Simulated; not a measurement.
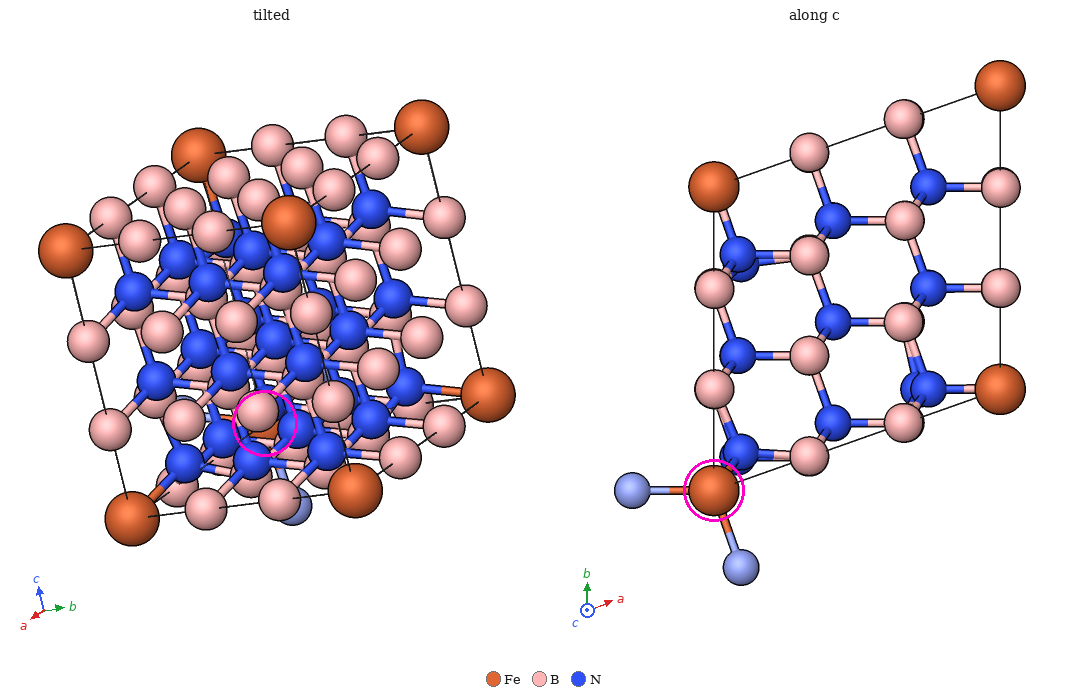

Drawn in the ball-and-stick manner and seen slightly off an axis and along the c axis. The edges of the simulation cell are marked. The neighbours of the ringed atom that lie outside the box are added in fainter colours.

Cell parameters: a = 7.67 Å, b = 7.67 Å, c = 7.67 Å, α = 60.00°, β = 60.00°, γ = 60.00°.

Bond cut-offs: B–N up to 1.80 Å, Fe–N up to 2.64 Å (cut-off distances).

The composition is FeB₂₆N₂₇.

Q: Which Bravais lattice does it have?

A: Face-centred cubic.

Q: What does the coordination shell of B look like?

A: Each B has four N in a tetrahedral arrangement at about 1.5 to 1.6 Å.

Q: How far does the bonding extend?

A: The bonds build a three-dimensional framework.

Source of the structure: a structure as deposited in the Crystallography Open Database, repeated into a supercell with a point defect put in. The atoms were relaxed in a fixed cell with the program, DFT, PBE, plane-wave PAW, scalar-relativistic.

At this level of theory the cell isn't at rest (compressed, at 12 GPa), so its distances can differ from those at equilibrium, the more so the softer the solid.

The run behind this (54 atoms in its input) took 6.2 min on one thread of Arm Neoverse V2. Command: `dft run input.yaml --threads 1 --pin off --max-ram 3072MiB --backend cpu --events-out ev --progress --plain --runs-dir out`. The host was shared, and the program was a development build.
